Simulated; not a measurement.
Consider VN.

```
V N
1.0
     2.02272   -2.02272    0.00000
     2.02272    2.02272    0.00000
     0.00000    0.00000    4.12800
V N
2 2
Direct
  0.00000 0.00000 0.00000
  0.50000 0.50000 0.50000
  0.50000 0.50000 0.00000
  0.00000 0.00000 0.50000
```

Space group I4/mmm; changed on purpose from its base cell (equal xx and yy strain of -2 %, PAW files); computed pressure about 11 GPa in this cell; the program warned that a starting moment wasn't kept; spin-polarised, but the moments vanished.

Level of theory: DFT, PBE, PAW with the program's default frozen-core files, scalar-relativistic.

Q: What can the converged valence pseudo-density and electron localisation function tell about the bonding?

A: V–N (2.02 Å): ρ is about 0.62 e/Å³ halfway; the ELF peaks at about 0.80 in the valence shell of N, 0.6 Å from its nucleus, and is about 0.20 at the midpoint: no localised pair shows between them.

Q: Metal or insulator at this level of theory?

A: It has no gap at the Fermi level in this calculation; for some compounds with open d or f shells that is a failure of the functional, or of the magnetic order tried, and not a property.

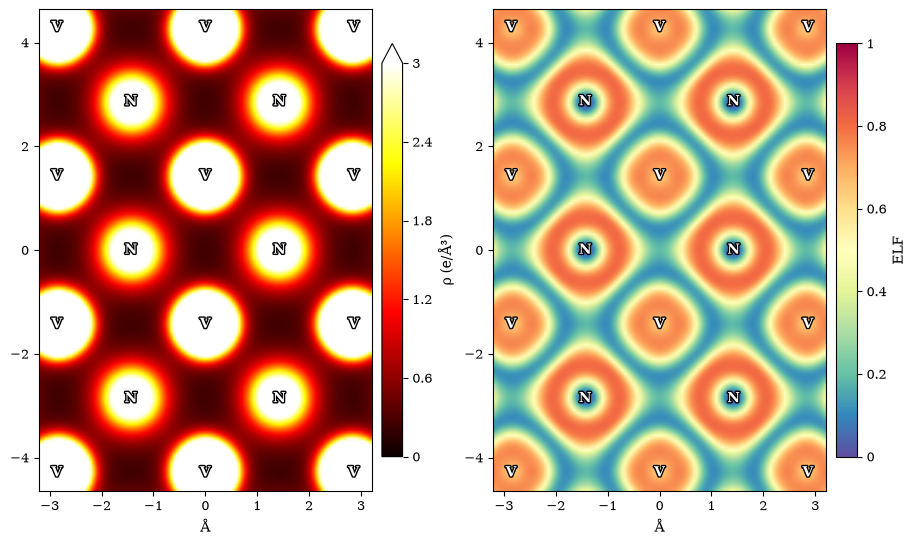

Computed valence pseudo-density and electron localisation function on the (001) plane of the conventional cell, in this order. 

The density is the valence pseudo-density of a PAW calculation; it isn't the true density close to the nuclei.

The run behind this (2 atoms in its input) took 15 s of wall time on one thread of Arm Neoverse V1, with a peak memory of 0.44 GiB. The command was `dft run input.yaml --threads 1 --pin off --max-ram 3072MiB --backend cpu --events-out ev --progress --plain --runs-dir out`. The host was shared with other jobs. The program was a development build.
